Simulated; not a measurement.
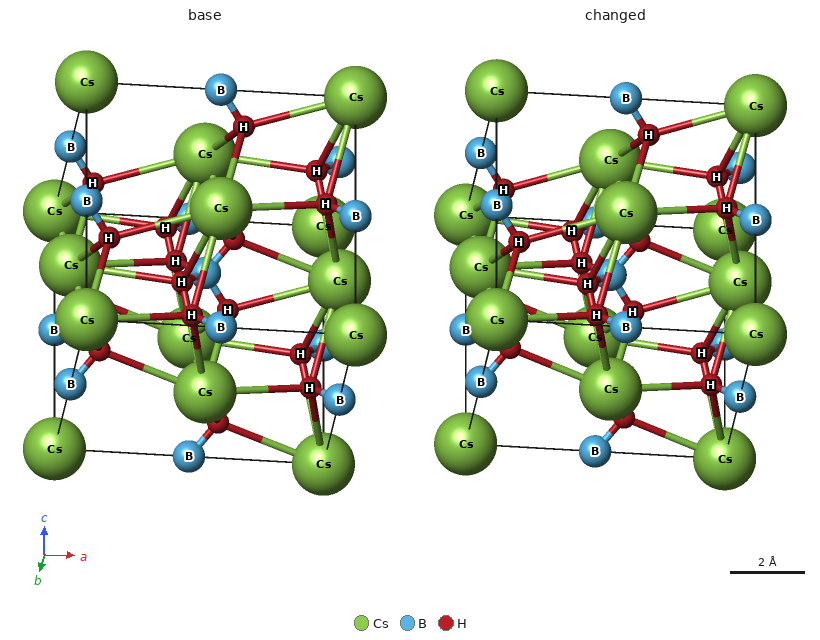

Left: crystalline CsBH4 (built on the database structure type) at its r2SCAN-relaxed geometry. Right: the same structure after one change, at the same scale. The picture is a ball-and-stick view of the conventional cell (4 times the calculation's cell), seen from a free direction. Lengths and directions refer to the drawn axes.

All numbers below come from DFT, HSE06, plane waves, PAW. Settings: plane-wave cutoff 420 eV; k-point mesh 4 × 4 × 4; occupations fixed; no spin polarisation.

Q: What distinguishes the right structure from the left one?

A: All lengths are scaled by −3.7 % (volume −10.7 %). The atoms were relaxed with r2SCAN under that strain, and this is a single point on that geometry.

Q: How do the computed properties respond?

A: Energy change: +11.3 meV per atom. The pressure goes from 0.2 to 2.1 GPa. The largest forces, 0.015 eV/Å, act on 4 H atoms of the calculation's cell. Near-neighbour distances before and after: Cs–H 3.124 → 2.997 Å, B–H 1.226 → 1.222 Å. The space group stays F-43m (No. 216).

Run times: two timed runs behind this (HSE06 single point; inputs of 6 atoms) took 45 s of wall time each, on 4 threads of Arm Neoverse N1. Launch command: `dft run input.yaml --threads 4 --pin off --max-ram 4608MiB --backend cpu --events-out ev --progress --plain --runs-dir out`. The hosts were shared with other jobs. The program was a development build.
